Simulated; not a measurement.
```cif
data_structure
_symmetry_space_group_name_H-M 'P 1'
_symmetry_Int_Tables_number 1
_cell_length_a 5.7992
_cell_length_b 5.8376
_cell_length_c 10.0416
_cell_angle_alpha 90.000
_cell_angle_beta 125.081
_cell_angle_gamma 90.000
_cell_volume 278.19
loop_
_atom_site_label
_atom_site_type_symbol
_atom_site_fract_x
_atom_site_fract_y
_atom_site_fract_z
_atom_site_occupancy
Sr1 Sr 0.25774 0.46481 0.75001 1
Sr2 Sr 0.74226 0.96481 0.74999 1
Sr3 Sr 0.74226 0.53519 0.24999 1
Sr4 Sr 0.25774 0.03519 0.25001 1
Ca1 Ca 0.00000 0.50000 0.00000 1
Ca2 Ca 0.00000 0.00000 0.50000 1
Te1 Te 0.50000 0.00000 0.00000 1
Te2 Te 0.50000 0.50000 0.50000 1
O1 O 0.35450 0.26639 0.04281 1
O2 O 0.64550 0.76639 0.45719 1
O3 O 0.64550 0.73361 0.95719 1
O4 O 0.35450 0.23361 0.54281 1
O5 O 0.27353 0.80695 0.03808 1
O6 O 0.72647 0.30695 0.46192 1
O7 O 0.72647 0.19305 0.96192 1
O8 O 0.27353 0.69305 0.53808 1
O9 O 0.19596 0.02167 0.77221 1
O10 O 0.80404 0.52167 0.72779 1
O11 O 0.80404 0.97833 0.22779 1
O12 O 0.19596 0.47833 0.27221 1
```

Space group P2₁/c.

The calculation used an electronic-structure code, DFT, r2SCAN, plane-wave PAW, default files, scalar-relativistic.

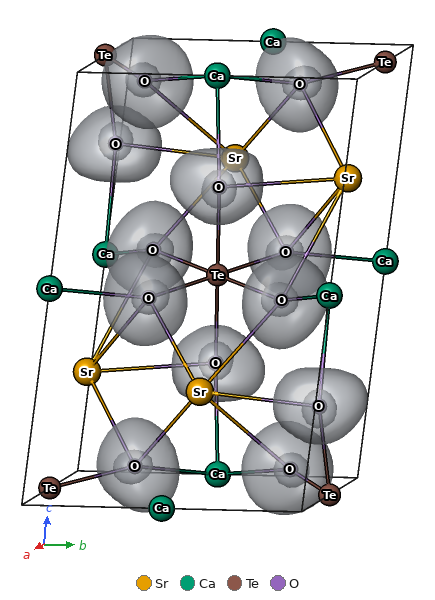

Sr2CaTeO6. Isosurface of the electron localisation function at 0.7 (grey), seen slightly off an axis. Core shells and regions of very low density are left out. Sticks mark near contacts.

> Where are the electrons localised?

The surface consists of twelve regions wrapped around O (the valence shell of each), counted in one cell of 20 atoms. Any copies at cell faces, edges or corners count once. Profiles from the grid: Te–O (1.93 Å): the ELF peaks at about 0.80 in the valence shell of O, 0.6 Å from its nucleus, and is about 0.45 at the midpoint. Ca–O (2.28 Å): the ELF peaks at about 0.80 in the valence shell of O, 0.6 Å from its nucleus, and drops to about 0.05 between the two atoms (an ionic contact with no shared pair).

Cost: the run behind this (20 atoms in its input) took 2.2 min of wall time on 4 threads of Arm Neoverse V2. Command: `dft run input.yaml --threads 4 --pin off --max-ram 8192MiB --backend cpu --events-out ev --progress --plain --runs-dir out`. The host was shared, and the program was a development build.
